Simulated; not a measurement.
## Geometry relaxation, with input and output: YZn

- system: YZn (Pm-3m, 2 atoms in the cell)
- method: DFT PBEsol, scalar-relativistic, plane waves, PAW, no spin polarisation

The structure derives from an entry of the Crystallography Open Database.

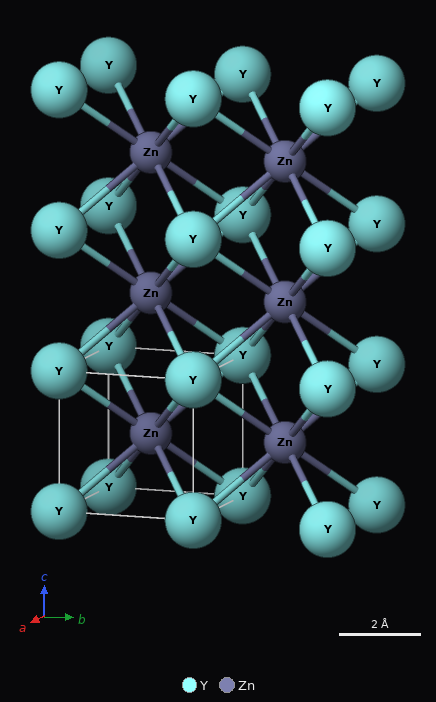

Figure 1. The starting structure (ball-and-stick view of the cell of the calculation, repeated 1 × 2 × 3, seen slightly off an axis). Near neighbours in the crystal (not all of them lie inside the picture): Y has 8 Zn at 3.08 Å; Zn has 8 Y at 3.08 Å.

### Summary

```csv
quantity,value
outcome,converged
space group (tolerance 0.01 Å),Pm-3m (221)
electrons treated,23
free energy,−7076.7015 eV
Fermi energy,10.770 eV
gap on the k-point mesh,none (metallic)
pressure,−0.05 GPa
final volume,43.67 Å³
largest force (length of the vector) at the end,under 0.001 eV/Å
final cell,"a = 3.521 Å, b = 3.521 Å, c = 3.521 Å, α = 90.00°, β = 90.00°, γ = 90.00°"
hardware,"1 thread of an Arm (aarch64) CPU, shared host"
wall time,12 s
peak memory,0.36 GiB
```

### Input
```yaml
crystal:
  lattice:
    - [3.56, 0.0, 0.0]
    - [0.0, 3.56, 0.0]
    - [0.0, 0.0, 3.56]
  atoms:
    - { symbol: "Y", position: [0.0, 0.0, 0.0] }
    - { symbol: Zn, position: [0.5, 0.5, 0.5] }
basis:
  ecutwfc: 420
kpoints:
  mp_grid: { grid: [12, 12, 12] }
hamiltonian:
  xc: pbesol
scf:
  occupations: { method: gaussian, width: 0.1 }
output:
  forces: true
  stress: true
  eigenvalues: true
  write_density: true
  write_potential: true
  elf: true
  volumetric_format: npy
relax:
  adjacent_minimum: "off"
  f_tol: 0.005
  max_steps: 80
  cell: { stress_tol: 0.05 }
```

Run as:
```bash
dft run input.yaml --threads 1 --pin off --max-ram 2560MiB --backend cpu --events-out ev --progress --plain --runs-dir out
```

### Log
```
Engine: dft, aarch64-unknown-linux-gnu
Pseudopotentials: kind: paw
Pseudopotential: Y, paw, valence charge 11, recommended cutoff 420 eV (normal), Y.paw
Pseudopotential: Zn, paw, valence charge 12, recommended cutoff 420 eV (normal), Zn.paw
Functional definition: PBEsol
  exchange = pbesol_x
  correlation = pbesol_c
Crystal: 2 atoms, lattice volume = 45.118 Å³
Basis set: ecut = 420 eV, 895 PW (Γ), exchange–correlation on 48×48×48 points (8 copies of the dense FFT grid, shifted against one another)
Bands: 16, of which v1, the nominal top of the filled ones, is band 12 counted from 1 (11 counted from 0)
Symmetry: 48 space group operations
Space group: Pm-3m (ITA 221), of the structure as read, at distance tolerance 3.6e-5 Å
k-points: 84 of 1728
Non-local potential: Y, projectors of the file, l = 0: 3, l = 1: 2, l = 2: 2, l = 3: 1
Non-local potential: Zn, projectors of the file, l = 0: 2, l = 1: 2, l = 2: 3, l = 3: 1
PAW form: soft (Blöchl's): semilocal exchange-correlation on the pseudo side does not see the compensation charge
PAW frozen core: Y, regenerated for the run's functional, and the local potential with it (the file was generated under x = pbe(κ = 0.804, μ = 0.2195149727645171), c = pbe(β = 0.06672455060314922))
PAW frozen core: Zn, regenerated for the run's functional, and the local potential with it (the file was generated under x = pbe(κ = 0.804, μ = 0.2195149727645171), c = pbe(β = 0.06672455060314922))
PAW one-centre angular grid: Y, 590 points (default); XC on 64 Gauss nodes
PAW one-centre angular grid: Zn, 590 points (default); XC on 64 Gauss nodes
Initial density: superposition of atomic densities (neutral atoms: chi_scale 0, normalization atom), corrected by the library's trained network
Initial wavefunctions: pseudopotential atomic-orbital guess
Functional: x = pbesol(κ = 0.804, μ = 0.12345679012345678), c = pbesol(β = 0.046)
SCF iter   1: F=—  HF=-7076.693557 eV  |F-HF|=—  |Δ(HF+E_count)|=         —  Δρ=3.68e-3  dr2=3.94e-3  ethr=1.77e-3  ⟨swp⟩=5.3  Hψ=6412  notcnv=0
preconditioner: auto → none  [metal: Δε(μ)=0.049 eV  Ē_g=12.973 eV  σ=0.100 eV  W_gap=0.26  n_scr=6 (ndim 8)  ℏωp=25.3 eV  f_vac=0.000  D(μ)=2.59/eV (n_scr^D=26)  sad-step TF]
SCF iter   2: F=—  HF=-7076.691822 eV  |F-HF|=—  |Δ(HF+E_count)|=   1.73e-3  Δρ=1.16e-3  dr2=2.55e-4  ethr=1.71e-5  ⟨swp⟩=2.2  Hψ=2688  notcnv=0
SCF iter   3: F=—  HF=-7076.691561 eV  |F-HF|=—  |Δ(HF+E_count)|=   2.62e-4  Δρ=6.29e-4  dr2=1.06e-4  ethr=1.11e-6  ⟨swp⟩=2.0  Hψ=1783  notcnv=0
SCF iter   4: F=—  HF=-7076.691531 eV  |F-HF|=—  |Δ(HF+E_count)|=   2.95e-5  Δρ=1.32e-4  dr2=3.41e-6  ethr=4.60e-7  ⟨swp⟩=2.2  Hψ=1886  notcnv=0
SCF iter   5: F=—  HF=-7076.691557 eV  |F-HF|=—  |Δ(HF+E_count)|=   2.55e-5  Δρ=2.61e-5  dr2=2.00e-7  ethr=1.48e-8  ⟨swp⟩=2.1  Hψ=1898  notcnv=0
SCF iter   6: F=-7076.691557 eV  HF=-7076.691557 eV  |F-HF|=3.97e-8  |Δ(HF+E_count)|=   1.12e-8  Δρ=1.25e-5  dr2=4.27e-8  ethr=4.35e-10  ⟨swp⟩=7.5  Hψ=7363  notcnv=0
SCF 1 converged in 6 iterations: F = -7076.691557 eV  dr2 = 4.27e-8
  greatest PAW one-centre occupation: 0.993 electrons in one spin orbital (limit 2), on the Y atom at site 0 (counted from 0), in its partial waves of l = 0
relax step   1: F+E_penalty+E_count = -7076.69155655 eV  Δ(F+E_penalty+E_count) = +0.000e0 eV  max|allowed force component| = 2.353e-29 eV/Å  Δτ_max = 0.0000 Å  P = -2.081 GPa  Ω = 45.118 Å³  (6 SCF iters, dr2 threshold 1.00e-7 eV, accepted)
Crystal: 2 atoms, lattice volume = 43.054 Å³
Basis set: ecut = 420 eV, 847 PW (Γ), exchange–correlation on 48×48×48 points (8 copies of the dense FFT grid, shifted against one another)
Initial density: handed on by an earlier stage of this run
Initial wavefunctions: those handed on with the density
iter 1 solved again at ethr=5.07e-5 eV; its pass at ethr=3.10e-3 eV (dr2=1.17e-2 eV) is discarded
SCF iter   1: F=—  HF=-7076.703845 eV  |F-HF|=—  |Δ(HF+E_count)|=         —  Δρ=5.25e-3  dr2=1.18e-2  ethr=5.07e-5  ⟨swp⟩=1.0  Hψ=7901  notcnv=0
preconditioner: auto → none  [metal: Δε(μ)=0.018 eV  Ē_g=13.078 eV  σ=0.100 eV  W_gap=0.10  n_scr=6 (ndim 8)  ℏωp=25.9 eV  f_vac=0.000  D(μ)=2.60/eV (n_scr^D=26)]
SCF iter   2: F=—  HF=-7076.702293 eV  |F-HF|=—  |Δ(HF+E_count)|=   1.55e-3  Δρ=3.74e-3  dr2=4.24e-3  ethr=5.07e-5  ⟨swp⟩=2.0  Hψ=2268  notcnv=0
SCF iter   3: F=—  HF=-7076.700201 eV  |F-HF|=—  |Δ(HF+E_count)|=   2.09e-3  Δρ=5.08e-4  dr2=9.98e-5  ethr=1.84e-5  ⟨swp⟩=2.0  Hψ=2455  notcnv=0
SCF iter   4: F=—  HF=-7076.700158 eV  |F-HF|=—  |Δ(HF+E_count)|=   4.24e-5  Δρ=1.07e-4  dr2=2.87e-6  ethr=4.34e-7  ⟨swp⟩=2.0  Hψ=1761  notcnv=0
SCF iter   5: F=—  HF=-7076.700160 eV  |F-HF|=—  |Δ(HF+E_count)|=   2.10e-6  Δρ=6.08e-5  dr2=7.71e-7  ethr=8.70e-10  ⟨swp⟩=9.7  Hψ=11144  notcnv=0
SCF iter   6: F=-7076.700161 eV  HF=-7076.700161 eV  |F-HF|=3.61e-9  |Δ(HF+E_count)|=   9.71e-7  Δρ=1.46e-5  dr2=4.31e-8  ethr=8.70e-10  ⟨swp⟩=6.1  Hψ=8014  notcnv=0
SCF 2 converged in 6 iterations: F = -7076.700161 eV  dr2 = 4.31e-8
relax step   2: F+E_penalty+E_count = -7076.70016130 eV  Δ(F+E_penalty+E_count) = -8.605e-3 eV  max|allowed force component| = 3.681e-30 eV/Å  Δτ_max = 0.0000 Å  P = +0.917 GPa  Ω = 43.054 Å³  energy of the carried Pulay correction = +3.557e-4 eV  (6 SCF iters, dr2 threshold 2.00e-7 eV, accepted)
Crystal: 2 atoms, lattice volume = 43.665 Å³
iter 1 solved again at ethr=4.05e-6 eV; its pass at ethr=3.10e-3 eV (dr2=9.31e-4 eV) is discarded
SCF iter   1: F=—  HF=-7076.702052 eV  |F-HF|=—  |Δ(HF+E_count)|=         —  Δρ=1.60e-3  dr2=1.14e-3  ethr=4.05e-6  ⟨swp⟩=2.1  Hψ=7588  notcnv=0
preconditioner: auto → none  [metal: Δε(μ)=0.049 eV  Ē_g=13.152 eV  σ=0.100 eV  W_gap=0.26  n_scr=6 (ndim 8)  ℏωp=25.8 eV  f_vac=0.000  D(μ)=2.51/eV (n_scr^D=26)]
SCF iter   2: F=—  HF=-7076.701890 eV  |F-HF|=—  |Δ(HF+E_count)|=   1.62e-4  Δρ=1.14e-3  dr2=3.97e-4  ethr=4.05e-6  ⟨swp⟩=2.0  Hψ=1987  notcnv=0
SCF iter   3: F=—  HF=-7076.701696 eV  |F-HF|=—  |Δ(HF+E_count)|=   1.94e-4  Δρ=1.64e-4  dr2=1.09e-5  ethr=1.73e-6  ⟨swp⟩=2.0  Hψ=1974  notcnv=0
SCF iter   4: F=—  HF=-7076.701698 eV  |F-HF|=—  |Δ(HF+E_count)|=   1.53e-6  Δρ=3.19e-5  dr2=2.21e-7  ethr=4.74e-8  ⟨swp⟩=2.0  Hψ=1769  notcnv=0
SCF iter   5: F=-7076.701698 eV  HF=-7076.701698 eV  |F-HF|=7.17e-8  |Δ(HF+E_count)|=   1.73e-7  Δρ=1.74e-5  dr2=6.29e-8  ethr=8.70e-10  ⟨swp⟩=8.3  Hψ=8003  notcnv=0
SCF 3 converged in 5 iterations: F = -7076.701698 eV  dr2 = 6.29e-8
relax step   3: F+E_penalty+E_count = -7076.70169791 eV  Δ(F+E_penalty+E_count) = -1.537e-3 eV  max|allowed force component| = 3.221e-30 eV/Å  Δτ_max = 0.0000 Å  P = -0.044 GPa  Ω = 43.665 Å³  energy of the carried Pulay correction = +2.487e-4 eV  (5 SCF iters, dr2 threshold 2.00e-7 eV, accepted)
Initial wavefunctions: pseudopotential atomic-orbital guess (no wavefunctions were taken with the density)
iter 1 solved again at ethr=1.26e-7 eV; its pass at ethr=3.10e-3 eV (dr2=2.90e-5 eV) is discarded
SCF iter   1: F=—  HF=-7076.701445 eV  |F-HF|=—  |Δ(HF+E_count)|=         —  Δρ=3.80e-5  dr2=2.26e-7  ethr=1.26e-7  ⟨swp⟩=3.3  Hψ=10253  notcnv=0
preconditioner: auto → none  [metal: Δε(μ)=0.014 eV  Ē_g=13.127 eV  σ=0.100 eV  W_gap=0.08  n_scr=6 (ndim 8)  ℏωp=25.8 eV  f_vac=0.000  D(μ)=2.54/eV (n_scr^D=26)]
SCF iter   2: F=—  HF=-7076.701452 eV  |F-HF|=—  |Δ(HF+E_count)|=   7.05e-6  Δρ=4.91e-5  dr2=4.93e-7  ethr=9.82e-10  ⟨swp⟩=2.0  Hψ=1926  notcnv=0
SCF iter   3: F=—  HF=-7076.701453 eV  |F-HF|=—  |Δ(HF+E_count)|=   2.09e-7  Δρ=2.86e-5  dr2=2.91e-7  ethr=9.82e-10  ⟨swp⟩=2.0  Hψ=1987  notcnv=0
SCF iter   4: F=—  HF=-7076.701453 eV  |F-HF|=—  |Δ(HF+E_count)|=   1.60e-7  Δρ=2.93e-6  dr2=3.07e-9  ethr=9.82e-10  ⟨swp⟩=2.0  Hψ=1983  notcnv=0
SCF iter   5: F=—  HF=-7076.701453 eV  |F-HF|=—  |Δ(HF+E_count)|=  6.18e-10  Δρ=5.69e-7  dr2=7.23e-11  ethr=1.33e-11  ⟨swp⟩=2.8  Hψ=2251  notcnv=0
SCF iter   6: F=-7076.701453 eV  HF=-7076.701453 eV  |F-HF|=1.82e-12  |Δ(HF+E_count)|=  4.55e-12  Δρ=9.06e-8  dr2=1.39e-12  ethr=1.00e-12  ⟨swp⟩=5.0  Hψ=5367  notcnv=0
SCF 4 converged in 6 iterations: F = -7076.701453 eV  dr2 = 1.39e-12
relax step   4: F+E_penalty+E_count = -7076.70145254 eV  Δ(F+E_penalty+E_count) = +2.454e-4 eV  max|allowed force component| = 2.104e-30 eV/Å  Δτ_max = 0.0000 Å  P = -0.045 GPa  Ω = 43.665 Å³  stress off target by 4.53e-2 GPa  SCF on the basis re-selected at this cell (its energy is not comparable with the rows above)  (6 SCF iters)
```

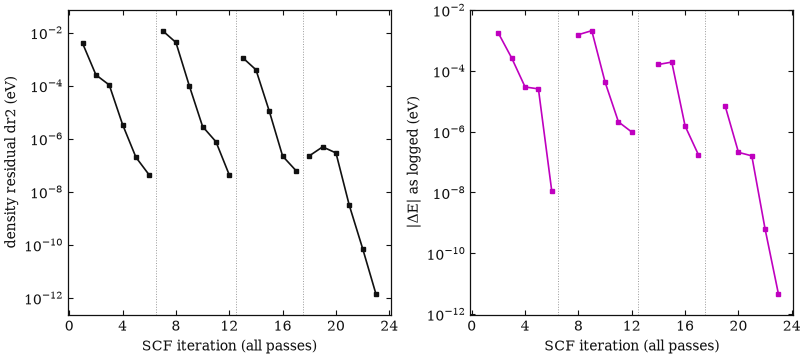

Figure 2. Convergence of the self-consistent field: density residual dr2 and size of the energy change against the SCF iteration. The dotted lines part the SCF passes of the relaxation: geometry steps, rejected trials and re-solves on a re-selected basis. The passes take 6, 6, 5 and 6 iterations.

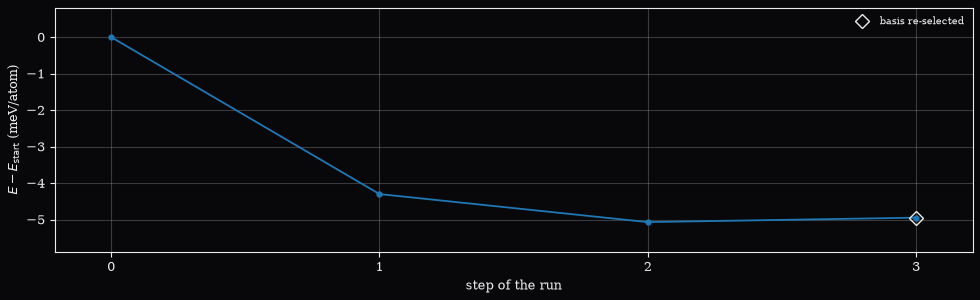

Figure 3. Progress of the relaxation, step by step (the first geometry is step 0 here and step 1 in the log).

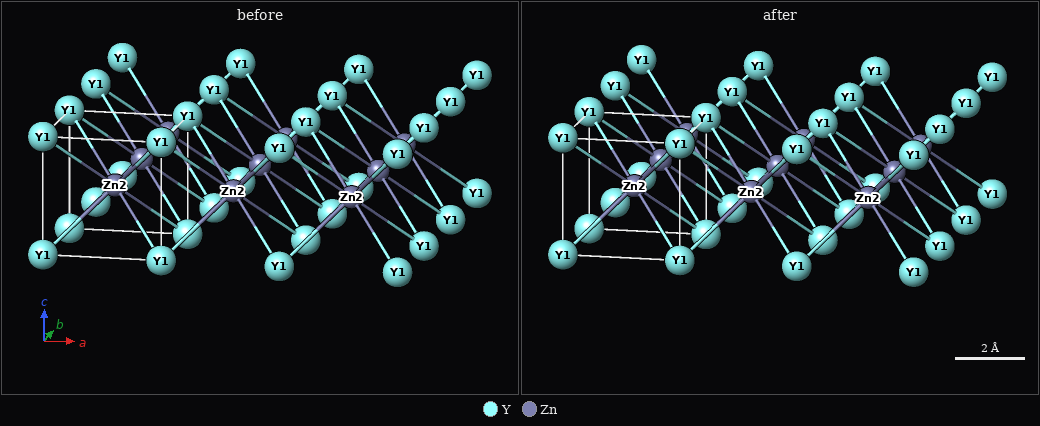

Figure 4. Before (left) and after (right) the relaxation, at one scale (ball-and-stick view of the cell of the calculation, repeated 3 × 3 × 1, seen slightly off an axis). The atoms keep their places relative to the cell (all moves are under 0.005 Å). Cell: a = b = c 3.560 → 3.521 Å (−1.1 %). Volume −3.2 %. Distances before and after: Y1–Zn2 3.083 → 3.050 Å. The space group stays Pm-3m (No. 221). After 2 geometry steps the energy has fallen by 5.1 meV per atom. All forces vanish by symmetry, so only the cell relaxes. The pressure goes from −2.08 to −0.05 GPa. A last SCF at the same geometry on a re-selected plane-wave basis shifts the energy by +0.1 meV per atom. (Atoms are counted from 1 in the order of the input.)

```
basis re-selected at this cell: Δ(F+E_penalty+E_count) = +2.454e-4 eV, ΔP = -0.001 GPa vs the last step (what re-selecting the basis moved, of the pressure what is left beyond the Pulay correction that the steps carried, after the strain that the cell walked since its last selection, with what the two solves' SCF thresholds leave and, on support functions, any second-order correction that the steps lacked; it is no measure of the basis error at this ecutwfc). This SCF's stress stands 4.53e-2 GPa from its target on what of the cell is left free (relax.cell.stress_tol is 5.00e-2 GPa) and its largest allowed force component is 2.10e-30 eV/Å (relax.f_tol is 5.00e-3 eV/Å): within both
SCF converged after 6 iterations
Free energy (F): -7076.701453 eV
Harris-Foulkes:  -7076.701453 eV  (|F-HF|=1.82e-12)
Internal energy: -7076.688754 eV  (E = F + TS)
E sigma→0 (E₀):  -7076.695103 eV
Entropy (-TS):   -0.012699 eV (-6.349 meV/atom)
Fermi energy:    10.770252 eV
--- Per-component energies (eV) ---
  E_band       = -53.729316
  E_kinetic    = 437.430032
  E_local      = -2218.066903  (includes V_loc(G=0)·N_el)
  E_nonlocal   = 661.013165
  E_hartree    = 880.258154
  E_xc         = -309.006588
  E_vxc        = -252.674211  (∫ρ·V_xc dr)
  E_paw        = -4559.086107  (= ΣΔE_a)
  E_vpaw       = -441.947375  (= ΣTr[D̂ρ^β])
  E_aug_tail   = -0.000360  (compensation charges beyond the density's cutoff)
  E_ewald      = -1970.176274
  E_core_change = 0.946128  (= ΣΔE_core)
  E_smearing   = -0.012699  (= −TS)
  E_closure    = 0.000000  (closes the sum)
  Σ components = -7076.701453   (vs F -7076.701453, Δ=0.00e0)
--- Forces (eV/Å), atoms counted from 1 ---
  atom   1  Y      0.00000000     0.00000000     0.00000000
  atom   2  Zn    -0.00000000    -0.00000000     0.00000000
  max |Σ_I F_I| component: 4.21e-30 eV/Å
--- Stress (GPa, compression-positive) ---
       -0.045300       0.000000      -0.000000
        0.000000      -0.045300       0.000000
        0.000000       0.000000      -0.045300
  P = ⅓ Tr σ = -0.0453 GPa (-0.453 kbar)
--- Band table (eV; the first three rows and the last of 84) ---
  k-point 0: bands = ["-31.7028", "-11.5787", "-11.5787", "-11.5787", "3.6161", "3.6838", "3.6838", "3.9013", "3.9013", "3.9013", "10.7167", "10.7167", "15.2365", "15.2365", "15.2365", "15.6324"]
  k-point 1: bands = ["-31.7009", "-11.6067", "-11.5764", "-11.5764", "3.6889", "3.6952", "3.7271", "3.8991", "3.8991", "3.9029", "10.7020", "10.7422", "14.5292", "14.5292", "15.2443", "15.2866"]
  k-point 2: bands = ["-31.6955", "-11.6822", "-11.5700", "-11.5700", "3.7028", "3.7341", "3.8933", "3.8933", "3.9071", "4.0435", "10.5389", "10.8144", "13.7556", "13.7556", "14.7688", "15.2659"]
  k-point 83: bands = ["-31.6179", "-11.8642", "-11.8642", "-11.8642", "3.8031", "3.8031", "3.8031", "4.0562", "4.0562", "8.7955", "8.7955", "8.7955", "10.3892", "16.2137", "16.2137", "16.2137"]
--- Relaxed structure (3 steps of the walk, 3 accepted, 1 SCFs on fresh bases) ---
  F+E_penalty+E_count = -7076.70145254 eV   max|allowed force component| = 2.104e-30 eV/Å   (the final SCF, on the basis selected at the relaxed cell)
  cell:  # Å, volume = 43.6650 Å³
    - [3.521366471771257, -3.8518598887744713e-34, 0.0]
    - [-3.851859888774472e-34, 3.521366471771257, 9.62964972193618e-35]
    - [-1.2839532962581572e-34, 3.2098832406453934e-35, 3.521366471771257]
  atoms:
    - { symbol: Y, position: [-6.047855907300752e-47, -4.0574366805889344e-35, -3.6066103827472224e-35] }
    - { symbol: Zn, position: [0.5, 0.5, 0.5] }
```

### Trajectory as extended XYZ (Å, eV, eV/Å), 4 frames, from step=1 to step=4
```
2
Lattice="3.5600 0.0000 0.0000 0.0000 3.5600 0.0000 0.0000 0.0000 3.5600" Properties=species:S:1:pos:R:3:forces:R:3 step=1 energy=-7076.69156 pressure_GPa=-2.08
Y     0.0000    0.0000    0.0000    0.0000   0.0000   0.0000
Zn    1.7800    1.7800    1.7800    0.0000   0.0000   0.0000
2
Lattice="3.5049 0.0000 0.0000 0.0000 3.5049 0.0000 0.0000 0.0000 3.5049" Properties=species:S:1:pos:R:3:forces:R:3 step=2 energy=-7076.70016 pressure_GPa=0.92
Y     0.0000    0.0000    0.0000    0.0000   0.0000   0.0000
Zn    1.7524    1.7524    1.7524    0.0000   0.0000   0.0000
2
Lattice="3.5214 0.0000 0.0000 0.0000 3.5214 0.0000 0.0000 0.0000 3.5214" Properties=species:S:1:pos:R:3:forces:R:3 step=3 energy=-7076.70170 pressure_GPa=-0.04
Y     0.0000    0.0000    0.0000    0.0000   0.0000   0.0000
Zn    1.7607    1.7607    1.7607    0.0000   0.0000   0.0000
2
Lattice="3.5214 0.0000 0.0000 0.0000 3.5214 0.0000 0.0000 0.0000 3.5214" Properties=species:S:1:pos:R:3:forces:R:3 step=4 energy=-7076.70145 pressure_GPa=-0.05
Y     0.0000    0.0000    0.0000    0.0000   0.0000   0.0000
Zn    1.7607    1.7607    1.7607    0.0000   0.0000   0.0000
```

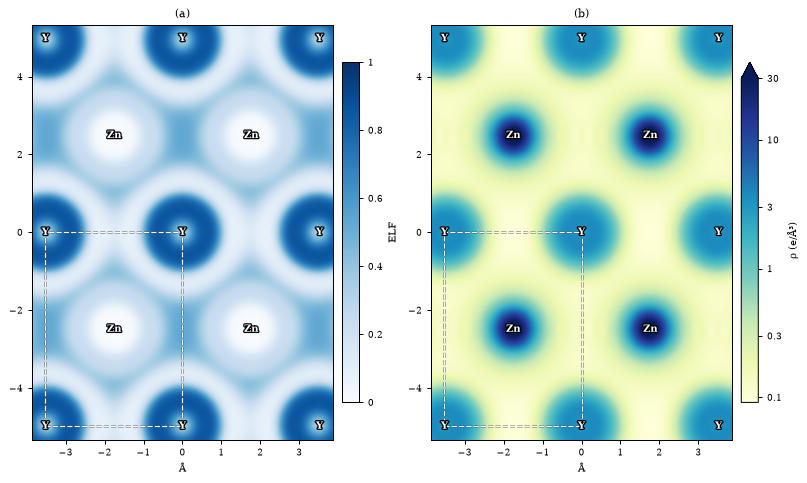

Figure 5. (a) ELF; (b) valence electron density on the (011) plane of the conventional cell. Atoms in the plane: Y and Zn. Y–Zn (3.05 Å): ρ is about 0.15 e/Å³ halfway; the ELF is about 0.20 at the midpoint (no shared electron pair). Away from the nuclei the density in this plane falls to 0.09 e/Å³ at its lowest. The strong features right at Y lie inside the PAW spheres (semicore, d or f shells) and say nothing about bonding. The plotted fields are those of the smooth pseudo-waves, so they aren't physical inside the PAW spheres.
